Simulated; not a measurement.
The input:

```yaml
crystal:
  lattice:
    - [0.0, 2.23455, 2.23455]
    - [2.23455, 0.0, 2.23455]
    - [2.23455, 2.23455, 0.0]
  atoms:
    - { symbol: Nb, position: [0.0, 0.0, 0.0] }
    - { symbol: C, position: [0.5, 0.5, 0.5] }
kpoints:
  mp_grid: { grid: [10, 10, 10] }
  band_path:
    path:
      - [0.0, 0.0, 0.0]
      - [0.5, 0.0, 0.5]
      - [0.5, 0.25, 0.75]
      - [0.375, 0.375, 0.75]
      - [0.0, 0.0, 0.0]
      - [0.5, 0.5, 0.5]
      - [0.625, 0.25, 0.625]
      - [0.5, 0.25, 0.75]
    npoints: 8
scf:
  occupations: { method: fermi_dirac, width: 0.05 }
hamiltonian:
  xc: pbe
  pseudopotentials: { kind: all_electron, lapw: { basis_error: 0.001 } }
output:
  forces: true
  stress: true
  eigenvalues: true
```

System: rocksalt NbC, space group Fm-3m (No. 225), 2 atoms in the primitive cell.

Method: PBE, all-electron LAPW, no spin polarisation, no spin-orbit coupling, 10×10×10 k mesh, Fermi-Dirac smearing of 0.05 eV.

What will the band structure look like? The path is Γ–X–W–K–Γ–L–U–W.

A metal: 3 bands cross the Fermi level along this path. Bands cross the Fermi level on every line of the path. At Γ the nearest levels lie 0.16 eV below and 0.42 eV above the Fermi level.

The cell is at 3 GPa in this functional. Bands are joined in order of energy, so crossings between the computed points show as kinks or gaps.

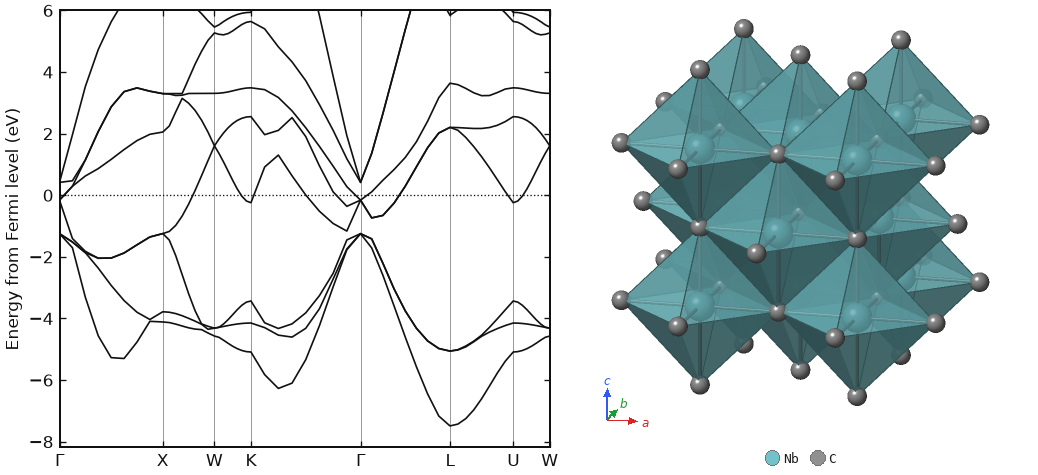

Band structure, beside the structure. Energies are counted from the Fermi level. The path runs straight from each named point to the next.

Timing: the PBE band structure behind this (2 atoms in its input) needed 12 s of wall time on one thread of Arm Neoverse V1, with a peak memory of 0.29 GiB. The command was `dft run input.yaml --threads 1 --pin off --max-ram 3072MiB --backend cpu --events-out ev --progress --plain --runs-dir out`. The host was shared, so the time is rough. The program was a development build.
